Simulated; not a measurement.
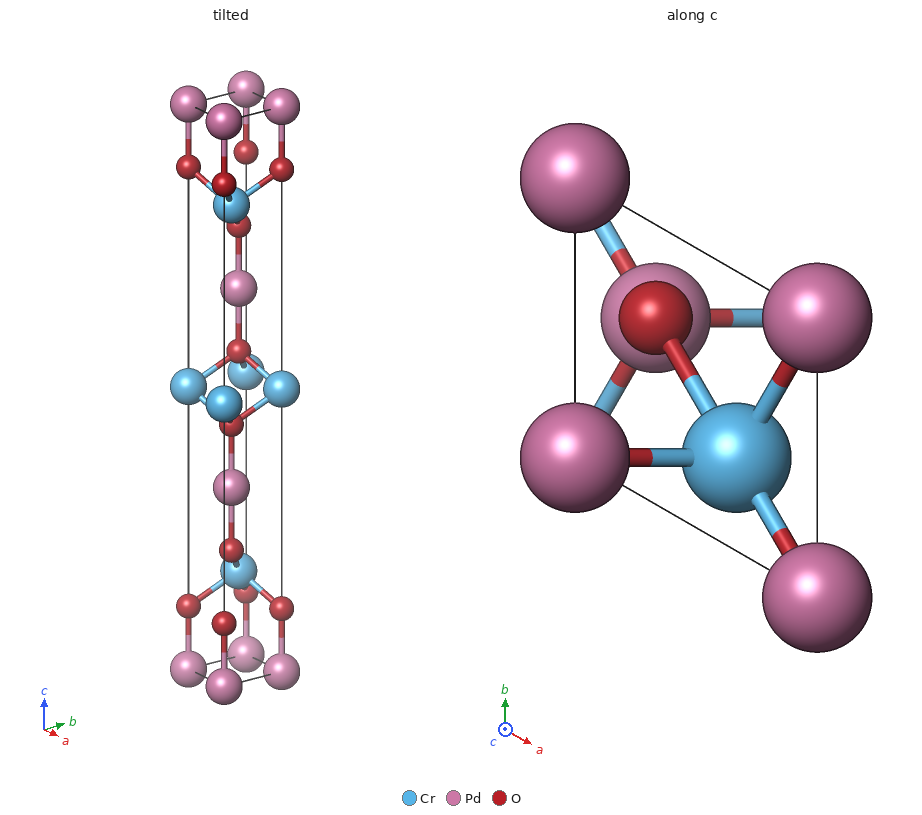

Drawn in the ball-and-stick manner and seen slightly off an axis and along the c axis. The frame is the conventional unit cell; atoms at its boundary are shown with their periodic copies.

State composition, symmetry and coordination.

- This is CrPdO₂.
- It is rhombohedral (trigonal R), space group R-3m (No. 166).
- Among the common structure types it is delafossite (3R) type.
- The cell has 12 atoms, namely 3 Cr, 3 Pd, 6 O.
- Each Cr has six O in a distorted octahedral arrangement. Each Pd atom is coordinated by two O in a linear arrangement. O is linked to three Cr and one Pd in a distorted tetrahedral arrangement. Some metal-metal contacts may not be counted.
- The bonds build a three-dimensional framework.

The structure comes from a structure listed in the Materials Project. Earlier steps of the study may have refined or changed the cell and positions. It was run through an electronic-structure code as a DFT input.

A run of the PBE single point behind this (4 atoms in its input) took 61 s of wall time on one thread of Intel Xeon at 2.5 GHz (Skylake/Cascade Lake). The host was shared with other jobs. The program was a development build.
